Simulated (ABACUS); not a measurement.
Electronic-structure run of SnSeS (part 2 of 2)

SnSeS (P3m1, 3 atoms in the cell); Kohn-Sham DFT of a periodic cell, PBEsol, GBRV ultrasoft 1.5 PBE, no spin polarisation (ABACUS 3.10.1); cutoff 544.23 eV, 6×6×3 k-mesh, fermi-dirac of 0.05 eV. The structure derives from a Materials Project entry.

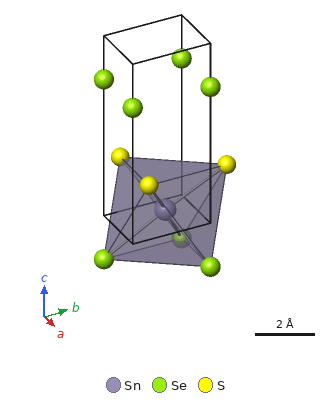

The input geometry (polyhedral view of the cell of the calculation, seen slightly off an axis; polyhedra are completed across the faces of the cell). An atom can appear more than once, as a periodic image.

## Output, continued
```
 Density error is 0.10183470614
                          Error Threshold = 0.00210958231328
----------------------------------------------------------
     Energy           Rydberg                 eV
----------------------------------------------------------
 E_KohnSham     -226.1610116874      -3077.0784243930
 E_Harris       -223.2106541316      -3036.9367504974
 E_Fermi        0.4545036635         6.1838395853
----------------------------------------------------------

 PW ALGORITHM --------------- ION=   1  ELEC=   3--------------------------------

 Density error is 0.00318614810547
                          Error Threshold = 0.000391671946691
----------------------------------------------------------
     Energy           Rydberg                 eV
----------------------------------------------------------
 E_KohnSham     -226.1832977946      -3077.3816424377
 E_Harris       -226.6217036890      -3083.3464606383
 E_Fermi        0.4480550419         6.0961015872
----------------------------------------------------------

 PW ALGORITHM --------------- ION=   1  ELEC=   4--------------------------------

 Density error is 0.000334659088057
                          Error Threshold = 1.22544157903e-05
----------------------------------------------------------
     Energy           Rydberg                 eV
----------------------------------------------------------
 E_KohnSham     -226.1839056896      -3077.3899132737
 E_Harris       -226.1274205971      -3076.6213941633
 E_Fermi        0.4476919597         6.0911616001
----------------------------------------------------------

 PW ALGORITHM --------------- ION=   1  ELEC=   5--------------------------------

 Density error is 3.1951019594e-05
                          Error Threshold = 1.28715033868e-06
----------------------------------------------------------
     Energy           Rydberg                 eV
----------------------------------------------------------
 E_KohnSham     -226.1839782285      -3077.3909002149
 E_Harris       -226.1563342414      -3077.0147844761
 E_Fermi        0.4479485432         6.0946525978
----------------------------------------------------------

 PW ALGORITHM --------------- ION=   1  ELEC=   6--------------------------------

 Density error is 8.38416682074e-07
                          Error Threshold = 1.228885369e-07
----------------------------------------------------------
     Energy           Rydberg                 eV
----------------------------------------------------------
 E_KohnSham     -226.1839885606      -3077.3910407909
 E_Harris       -226.1813987891      -3077.3558051418
 E_Fermi        0.4477826423         6.0923954014
----------------------------------------------------------

 PW ALGORITHM --------------- ION=   1  ELEC=   7--------------------------------

 Density error is 2.22084154969e-08
                          Error Threshold = 3.22467954644e-09
----------------------------------------------------------
     Energy           Rydberg                 eV
----------------------------------------------------------
 E_KohnSham     -226.1839891271      -3077.3910484990
 E_Harris       -226.1833848988      -3077.3828275506
 E_Fermi        0.4478742641         6.0936419795
----------------------------------------------------------

 PW ALGORITHM --------------- ION=   1  ELEC=   8--------------------------------

 Density error is 2.87036343737e-09
                          Error Threshold = 8.54169826803e-11
----------------------------------------------------------
     Energy           Rydberg                 eV
----------------------------------------------------------
 E_KohnSham     -226.1839891428      -3077.3910487124
 E_KS(sigma->0) -226.1839884360      -3077.3910390953
 E_Harris       -226.1838618098      -3077.3893162583
 E_band         -10.5780397529       -143.9216143094
 E_one_elec     -104.7462601079      -1425.1459816582
 E_Hartree      66.5141048909        904.9708238865
 E_xc           -80.3339135669       -1092.9989671500
 E_Ewald        -107.6179189452      -1464.2169045566
 E_entropy(-TS) -0.0000014137        -0.0000192341
 E_descf        0.0000000000         0.0000000000
 E_exx          0.0000000000         0.0000000000
 E_Fermi        0.4478869676         6.0938148192
----------------------------------------------------------

 charge density convergence is achieved
 final etot is -3077.3910487 eV
 EFERMI = 6.0938148192 eV

 STATE ENERGY(eV) AND OCCUPATIONS    NSPIN == 1
 1/5 kpoint (Cartesian) = 0.0000 0.0000 0.0000 (2251 pws)
       1       -15.3650      0.0185185
       2       -15.3650      0.0185185
       3       -15.3298      0.0185185
       4       -15.3100      0.0185185
       5       -15.3100      0.0185185
       6       -8.08712      0.0185185
       7       -6.36579      0.0185185
       8      -0.102839      0.0185185
       9        4.70300      0.0185185
      10        4.70300      0.0185185
      11        5.32426      0.0185185
      12        5.59122      0.0185177
      13        5.59122      0.0185177
      14        6.88359    2.55675e-09
      15        8.81789    4.04226e-26
      16        10.4646    2.00952e-40
      17        10.4646    2.00952e-40
      18        13.5728    2.02395e-67
      19        14.6643    6.69375e-77
      20        14.6643    6.69375e-77
      21        15.0803    1.63011e-80
      22        16.3318        0.00000
      23        16.6779        0.00000

 2/5 kpoint (Cartesian) = -0.16667 0.096225 0.0000 (2229 pws)
       1       -15.3791       0.111111
       2       -15.3543       0.111111
       3       -15.3224       0.111111
       4       -15.3152       0.111111
       5       -15.3078       0.111111
       6       -7.80503       0.111111
       7       -6.18185       0.111111
       8      -0.123880       0.111111
       9        3.07931       0.111111
      10        4.14027       0.111111
      11        4.24729       0.111111
      12        5.34131       0.111111
      13        5.60177       0.111105
      14        7.93449    1.14258e-17
      15        9.51518    2.12904e-31
      16        10.6297    4.44510e-41
      17        10.9736    4.57946e-44
      18        13.0675    2.97059e-62
      19        14.1995    4.37599e-72
      20        14.7751    4.37268e-77
      21        15.0183    3.37614e-79
      22        15.2875    1.54996e-81
      23        16.5101        0.00000

 3/5 kpoint (Cartesian) = -0.33333 0.19245 0.0000 (2242 pws)
       1       -15.4113       0.111111
       2       -15.3425       0.111111
       3       -15.3322       0.111111
       4       -15.2966       0.111111
       5       -15.2935       0.111111
       6       -7.04832       0.111111
       7       -5.84600       0.111111
       8      -0.768314       0.111111
       9        1.68404       0.111111
      10        3.02009       0.111111
      11        3.38295       0.111111
      12        5.08450       0.111111
      13        5.42330       0.111111
      14        7.20478    2.48881e-11
      15        9.78398    9.84960e-34
      16        11.4111    7.24530e-48
      17        11.5784    2.55160e-49
      18        12.2454    4.11192e-55
      19        14.4712    1.90892e-74
      20        15.0625    1.39524e-79
      21        16.3468        0.00000
      22        17.0985        0.00000
      23        18.0578        0.00000

 4/5 kpoint (Cartesian) = 0.50000 0.86603 0.0000 (2240 pws)
       1       -15.4281      0.0555556
       2       -15.3412      0.0555556
       3       -15.3380      0.0555556
       4       -15.2858      0.0555556
       5       -15.2816      0.0555556
       6       -6.38520      0.0555556
       7       -5.85141      0.0555556
       8       -1.42409      0.0555556
       9        1.20681      0.0555556
      10        2.99663      0.0555556
      11        3.08281      0.0555556
      12        4.66620      0.0555556
      13        5.31580      0.0555555
      14        6.78190    5.86302e-08
      15        9.62389    1.21020e-32
      16        11.2873    4.30937e-47
      17        11.3992    4.60108e-48
      18        12.5033    1.18162e-57
      19        15.0988    3.37662e-80
      20        15.7872    3.54064e-86
      21        17.9094        0.00000
      22        18.3566        0.00000
      23        18.3993        0.00000

 5/5 kpoint (Cartesian) = -0.16667 0.28868 0.0000 (2251 pws)
       1       -15.3952       0.111111
       2       -15.3518       0.111111
       3       -15.3227       0.111111
       4       -15.3134       0.111111
       5       -15.2939       0.111111
       6       -7.27927       0.111111
       7       -5.91269       0.111111
       8      -0.472403       0.111111
       9        2.30320       0.111111
      10        2.46076       0.111111
      11        4.13226       0.111111
      12        4.57724       0.111111
      13        5.40054       0.111111
      14        7.94159    9.91336e-18
      15        10.6243    4.94736e-41
      16        10.8601    4.42789e-43
      17        11.5259    7.29542e-49
      18        12.6543    1.15336e-58
      19        13.0170    8.16466e-62
      20        15.2496    3.30674e-81
      21        15.9236    4.62370e-87
      22        16.0066    8.80326e-88
      23        17.6499        0.00000

------------------------------------------------------------------------------------------
 TOTAL-FORCE (eV/Angstrom)
------------------------------------------------------------------------------------------
                       Sn1         0.0000000000         0.0000000000        -0.0070853129
                       Se1         0.0000000000         0.0000000000        -0.0480151798
                        S1         0.0000000000         0.0000000000         0.0551004927
------------------------------------------------------------------------------------------

----------------------------------------------------------------
 TOTAL-STRESS (KBAR)
----------------------------------------------------------------
        -8.9097878634         0.0000000000         0.0000000000
        -0.0000000000        -8.9097878634         0.0000000000
         0.0000000000        -0.0000000000        -1.0059989644
----------------------------------------------------------------
 TOTAL-PRESSURE: -6.275192 KBAR

 --------------------------------------------
 !FINAL_ETOT_IS -3077.3910487123694111 eV
 --------------------------------------------
```

## Standard output
```
ABACUS v3.10.1

               Atomic-orbital Based Ab-initio Computation at UStc

 dft_functional readin is: pbesol
 dft_functional in pseudopot file is: PBE
 Please make sure this is what you need
 dft_functional readin is: pbesol
 dft_functional in pseudopot file is: PBE
 Please make sure this is what you need
 dft_functional readin is: pbesol
 dft_functional in pseudopot file is: PBE
 Please make sure this is what you need

%%%%%%%%%%%%%%%%%%%%%%%%%%%%%%%%%%%%%%%%%%%%%%%%%%%%%%%%%%%%%%%%%%%%%%%%%%%%%%%%%%%%%%%%%%%%%%%%%%%%%%%%%
 Warning: the number of valence electrons in pseudopotential > 4 for Sn: [Kr] 4d10 5s2 5p2
 Pseudopotentials with additional electrons can yield (more) accurate outcomes, but may be less efficient.
 If you're confident that your chosen pseudopotential is appropriate, you can safely ignore this warning.
%%%%%%%%%%%%%%%%%%%%%%%%%%%%%%%%%%%%%%%%%%%%%%%%%%%%%%%%%%%%%%%%%%%%%%%%%%%%%%%%%%%%%%%%%%%%%%%%%%%%%%%%%

 UNIFORM GRID DIM        : 30 * 30 * 50
 UNIFORM GRID DIM(BIG)   : 45 * 45 * 72
 UNIFORM GRID DIM(DENSE) : 45 * 45 * 72
 ---------------------------------------------------------
 Self-consistent calculations for electrons
 ---------------------------------------------------------
 SPIN    KPOINTS         PROCESSORS  THREADS
 1       17              4           4
 ---------------------------------------------------------
 Use plane wave basis
 ---------------------------------------------------------
 ELEMENT NATOM       XC
 Sn      1
 Se      1
 S       1
 ---------------------------------------------------------
 Initial plane wave basis and FFT box
 ---------------------------------------------------------
 -------------------------------------------
 SELF-CONSISTENT :
 -------------------------------------------
 START CHARGE      : atomic
 ITER       ETOT/eV          EDIFF/eV         DRHO
 DA1     -3.07482808e+03   0.00000000e+00   5.4849e-01
 DA2     -3.07707842e+03  -2.25034113e+00   1.0183e-01
 DA3     -3.07738164e+03  -3.03218045e-01   3.1861e-03
 DA4     -3.07738991e+03  -8.27083606e-03   3.3466e-04
 DA5     -3.07739090e+03  -9.86941169e-04   3.1951e-05
 DA6     -3.07739104e+03  -1.40575963e-04   8.3842e-07
 DA7     -3.07739105e+03  -7.70810982e-06   2.2208e-08
 DA8     -3.07739105e+03  -2.13397300e-07   2.8704e-09
----------------------------------------------------------------
 TOTAL-STRESS (KBAR)
----------------------------------------------------------------
        -8.9097878634         0.0000000000         0.0000000000
        -0.0000000000        -8.9097878634         0.0000000000
         0.0000000000        -0.0000000000        -1.0059989644
----------------------------------------------------------------
 TOTAL-PRESSURE: -6.275192 KBAR
```

This output came from the following input.

## Input
```
INPUT_PARAMETERS
suffix              SnSeS
calculation         scf
basis_type          pw
pseudo_dir          ./
latname             hexagonal
symmetry            1
dft_functional      pbesol
ecutwfc             40
pseudo_rcut         10
nspin               1
nbands              23
ks_solver           dav
smearing_method     fd
smearing_sigma      0.00367493
scf_thr             1e-08
scf_nmax            100
mixing_type         broyden
mixing_beta         0.7
cal_force           1
cal_stress          1
ecutrho             320
out_chg             1
kpar                4
```

## File STRU
```
ATOMIC_SPECIES
Sn 118.7100 sn_pbe_v1.4.uspp.F.UPF
Se 78.9710 se_pbe_v1.uspp.F.UPF
S 32.0600 s_pbe_v1.4.uspp.F.UPF

LATTICE_CONSTANT
7.1057532950

LATTICE_PARAMETERS
1.6924685983

ATOMIC_POSITIONS
Direct

Sn
0.0
1
0.3333333333 0.6666666667 0.0076460600 1 1 1

Se
0.0
1
0.0000000000 0.0000000000 0.7577104000 1 1 1

S
0.0
1
0.6666666667 0.3333333333 0.2346445400 1 1 1
```

## File KPT
```
K_POINTS
0
Gamma
6 6 3 0 0 0
```

Launched with:
```bash
OMP_NUM_THREADS=1 mpirun -np 4 abacus > log
```

## Key numbers

| quantity | value |
| --- | --- |
| outcome | converged |
| space group (tolerance 0.01 Å) | P3m1 (156) |
| electrons treated | 26 |
| free energy | −3077.3910 eV |
| Fermi energy | 6.094 eV |
| gap on the k-point mesh | 0.90 eV |
| pressure | −0.63 GPa |
| largest force (length of the vector) | 0.055 eV/Å |
| hardware | 4 threads of Intel Xeon @ 2.50GHz (Skylake/Cascade Lake), 32 GiB of memory available, shared host |
